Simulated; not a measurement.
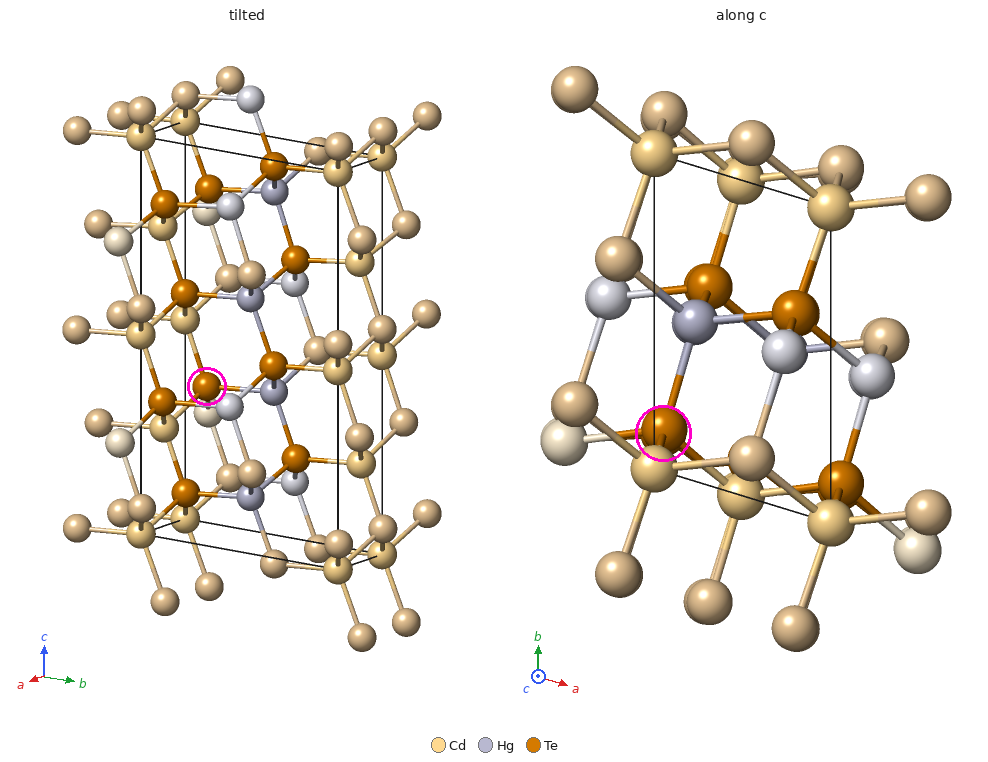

View slightly off an axis and along the c axis, drawn as a ball-and-stick model. One unit cell is framed, with atoms on its boundary repeated. Bonds that leave the box are completed with the atoms at their other ends, in fainter colours.

Size of the cell: a = 4.647 Å, b = 8.044 Å, c = 16.099 Å, α = 99.60°, β = 90.00°, γ = 106.79°.

Treated as bonds: Cd–Te up to 3.53 Å, Hg–Te up to 3.51 Å (cut-off distances).

The composition is CdHgTe2.

What does the coordination shell of Cd look like?

Answer. Four Te in a tetrahedral arrangement at about 2.8 to 2.9 Å.

Identify the circled atom and its coordination.

Answer. It is a tellurium atom, bonded to three Cd and one Hg in a tetrahedral arrangement (about 2.8 to 2.9 Å to Cd, 2.9 Å to Hg).

What are the neighbours of Hg?

Answer. Four Te in a tetrahedral arrangement at about 2.8 to 3.0 Å.

What extended units do the bonds make?

Answer. The bonds build a three-dimensional framework.

Provenance: a structure listed in the Materials Project. Earlier steps of the study may have refined or changed the cell and positions. It was set up as input for a calculation with the program.

Timing: the PBE single point behind this (16 atoms in its input) was stopped at its time limit after 12 min of wall time on one thread of Intel Xeon Platinum 8488C (Sapphire Rapids), with a peak memory of 1.3 GiB. The host was shared, so the time is rough. The program was a development build.
